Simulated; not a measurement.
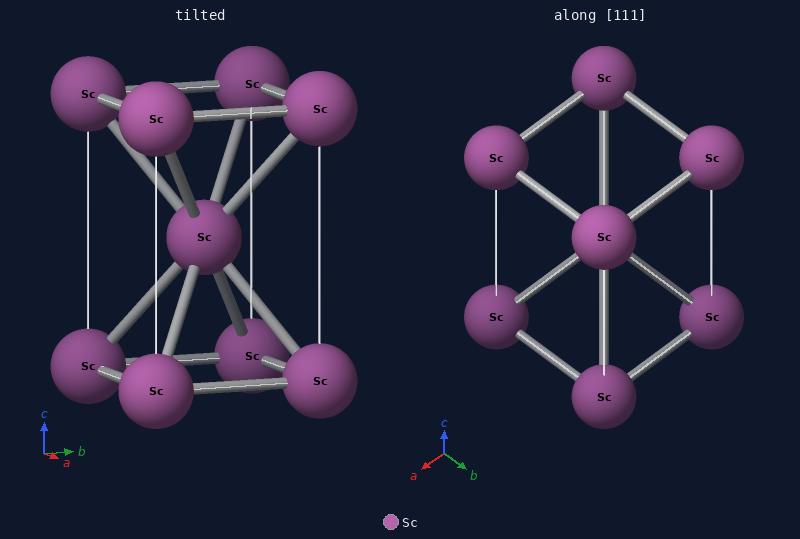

An orthographic ball-and-stick view of the structure, slightly off an axis and along [111]. The conventional unit cell is outlined; an atom on or near a face, edge or corner is repeated at each equivalent position. Cell: a = 3.111 Å, b = 3.111 Å, c = 4.839 Å, α = 90.00°, β = 90.00°, γ = 90.00°.

Describe the arrangement of the atoms.

- The element is scandium.
- The atoms follow space group I4/mmm (No. 139); the Bravais lattice is body-centred tetragonal.
- The cell holds two atoms.
- Each Sc has twelve Sc in a cuboctahedral arrangement at about 3.1 to 3.3 Å.
- The bonds build a three-dimensional framework.

It derives from a structure as deposited in the Crystallography Open Database. The cell was then strained or its atoms displaced on purpose. A calculation with the program used it as input.

Timing: a run of the PBEsol single point behind this took 8 s on one thread of Arm Neoverse V1, with a peak memory of 0.42 GiB. The host was shared, and the program was a development build.
